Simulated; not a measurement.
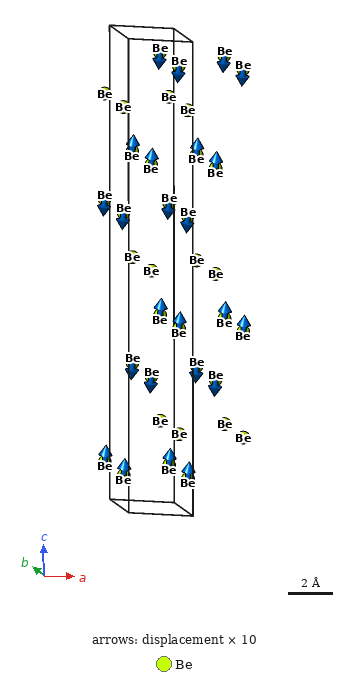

A symmetric starting cell of Be (made from another compound by putting Be in place of Sr). The blue arrows show how the atoms are displaced (without the part that the change of the cell carries along), magnified 10 times. Besides, the cell is strained by +1.7 % along [2 −2 −1], −4.5 % in a general direction near [1 −1 0], −6.9 % along [1 1 0] (volume −9.6 %). Style: ball-and-stick. Shown: the conventional cell (3 times the calculation's cell), repeated 2 × 2 × 1 with one cell outlined, slightly off an axis. Lengths and directions refer to the drawn axes.

Computed with DFT PBEsol, scalar-relativistic, plane waves, PAW. Set-up: plane-wave cutoff 420 eV; k-point mesh 18 × 18 × 6; occupations gaussian; smearing width 0.1 eV; no spin polarisation.

How are the atoms displaced, and what does the calculation give?

Atoms are displaced by 0.09 Å relative to the cell. No relaxation follows. The starting cell wasn't computed here and needn't be at equilibrium, so the pressure needn't be due to the change alone. The pressure is −24.1 GPa (not all of it need come from the change, since the unchanged cell can be under pressure at this level too). The principal stresses (compression positive) are −22.4 GPa along [1 −1 1], −24.4 GPa roughly along [1 −1 0], −25.4 GPa along [1 1 0]. The largest forces, 0.13 eV/Å, act on 2 Be atoms of the calculation's cell. The forces point along the displacements, not back (cosine 0.98). The space group stays C2/m (No. 12).

Cost: the PBEsol single point behind this (3 atoms in its input) took 12 s on one thread (processor not recorded). The program was a development build.
